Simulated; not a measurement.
**A Fermi-surface study of PtPb (P6_3/mmc)**

The calculation's input:

```yaml
crystal:
  lattice:
    - [4.26, 0.0, 0.0]
    - [-2.13, 3.68926822, 0.0]
    - [0.0, 0.0, 5.47]
  atoms:
    - { symbol: Pt, position: [0.33333333, 0.66666667, 0.25] }
    - { symbol: Pt, position: [0.66666667, 0.33333333, 0.75] }
    - { symbol: Pb, position: [0.0, 0.0, 0.0] }
    - { symbol: Pb, position: [0.0, 0.0, 0.5] }
basis:
  ecutwfc: 420
kpoints:
  mp_grid: { grid: [12, 12, 8] }
hamiltonian:
  xc: lda
scf:
  occupations: { method: gaussian, width: 0.05 }
output:
  forces: true
  eigenvalues: true
  eigenstates:
    nscf_kmesh: { grid: [30, 30, 20] }
    top_band: c6
    de_dk: true
    localisation: true
  stress: true
checkpoint:
  write: ck
  compress: false
  write_wavefunctions: false
  write_every: 100000
```

Command:

```sh
dft run input.yaml --threads 1 --pin off --max-ram 3072MiB --backend cpu --events-out ev --progress --plain --runs-dir out
```

Level of theory: DFT LDA, scalar-relativistic, plane waves, PAW; levels and slopes on a dense k mesh at the converged density. No spin polarisation. Mesh 30×30×20, interpolated with the band slopes. Cell and positions as given, without relaxation (residual pressure 6 GPa).

### 1. The sheets

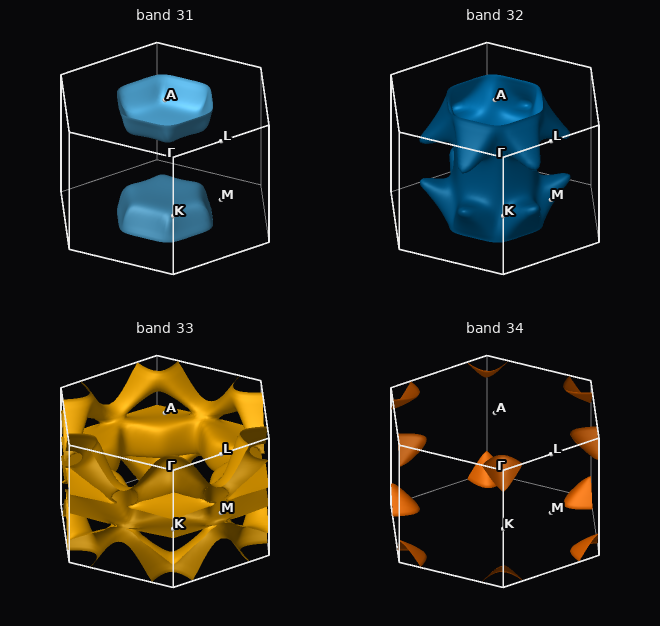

The figure shows the computed Fermi surface of this crystal. Each panel holds one band. The brighter face of a sheet looks towards empty states.

**Describe the Fermi surface sheet by sheet.**

Four bands cross the Fermi level; this is a three-dimensional metal.

Band 31: one hole pocket centred at A (7.3 % of the zone).
Band 32: one open hole tube parallel to Γ–A.
Band 33: an open network that joins neighbouring zones in all directions (the band is filled at K, H and M and empty at Γ, A and L).
Band 34: two electron pockets centred at H (each 1.0 % of the zone).
A pocket cut by a face of the zone is counted once with the part on the opposite face.

**What does the calculation give for N(E_F) and the Drude plasma frequency?**

The density of states at the Fermi level is 2.0 states/eV per primitive cell. The intraband plasma frequencies along the cartesian axes x, y and z of the cell as given are 6.2, 6.2 and 7.2 eV.

### 2. Weight on the atoms

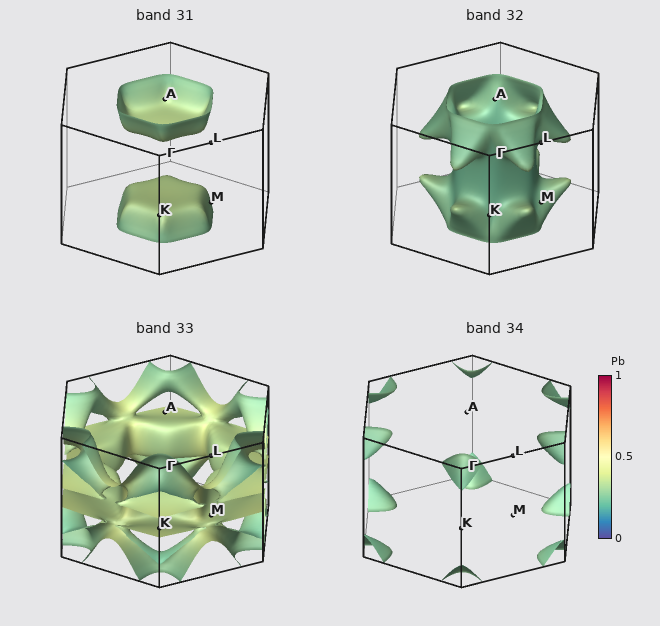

Fermi surface of this crystal, coloured by the weight of the states on Pb (Voronoi cells).

**On which elements do the states at the Fermi level lie?**

Band 31: Pt (68 %) and Pb (32 %). Band 32: Pt (73 %) and Pb (27 %). Band 33: Pt (67 %) and Pb (33 %). Band 34: Pt (73 %) and Pb (27 %).

### 3. Cuts and bands

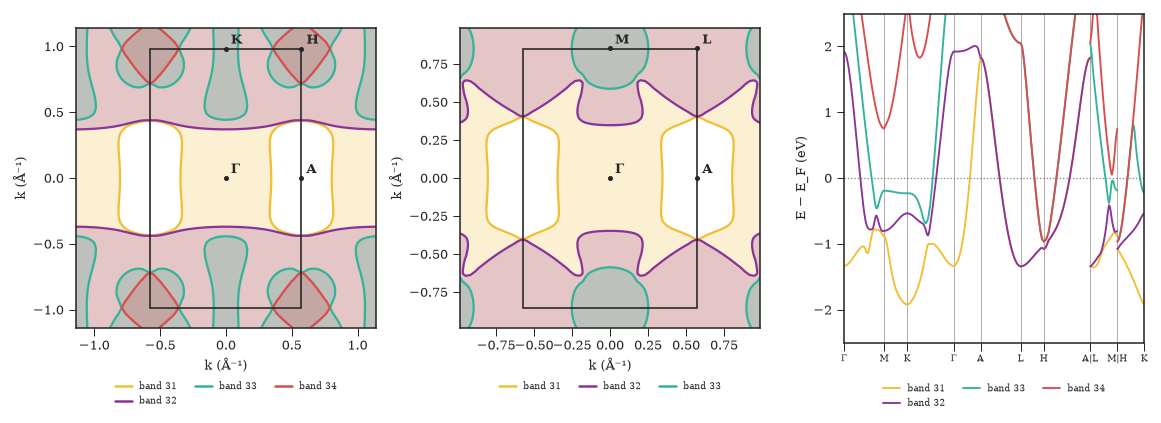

This crystal: cuts through the Fermi surface in the plane through Γ, A and K and the plane through Γ, A and M, filled states shaded, and the bands that cross the Fermi level.

**For each band, read its level at the labelled points (eV from the Fermi level).**

```csv
band,Γ,A,K,H,M,L
band 31,−1.33,+1.83,−1.92,−1.08,−0.89,−1.34
band 32,+1.92,+1.83,−0.54,−1.08,−0.80,−1.34
band 33,above,above,−0.23,−0.97,−0.19,+2.05
band 34,above,above,above,−0.97,+0.75,+2.05
```

Negative values are filled states; "above" and "below" lie outside the plotted window.

### 4. Speeds

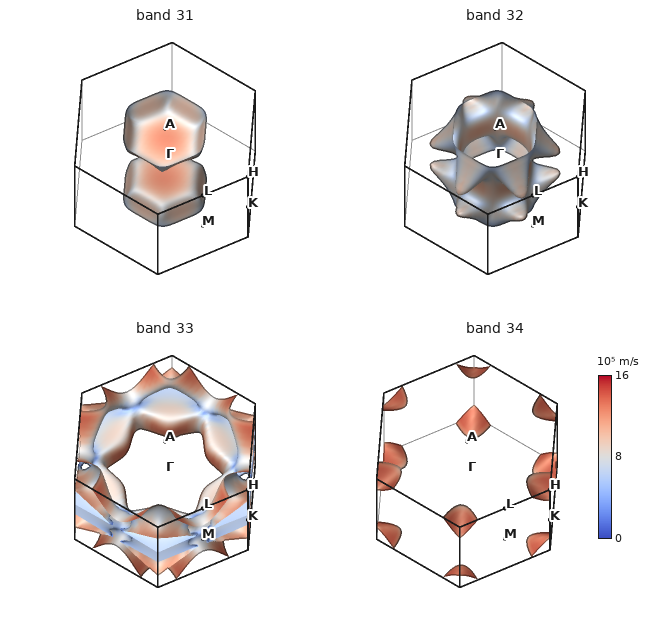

Fermi surface of this crystal, coloured by the Fermi speed.

**Give the range and mean of the Fermi speed for each band.**

Band 31: 7.3 to 12 × 10⁵ m/s over most of the sheet, 9.0 × 10⁵ m/s on average over states. Band 32: 6.3 to 10 × 10⁵ m/s over most of the sheet, 8.1 × 10⁵ m/s on average over states. Band 33: 5.4 to 13 × 10⁵ m/s over most of the sheet, 8.2 × 10⁵ m/s on average over states. Band 34: 9.8 to 14 × 10⁵ m/s over most of the sheet, 12 × 10⁵ m/s on average over states.

**Which of these bands adds most to the density of states at the Fermi level?**

Band 33, with 1.1 of 2.0 states/eV per cell.

Spin-orbit coupling is left out; with Pt and Pb it can split, shift or remove sheets. Necks and pockets thinner than about two mesh steps aren't resolved, so separate pockets may in truth be joined.

The run (self-consistency and the dense mesh) took 2.3 min on 1 thread of Arm Neoverse V2, on a shared host, peak memory 1.5 GiB.
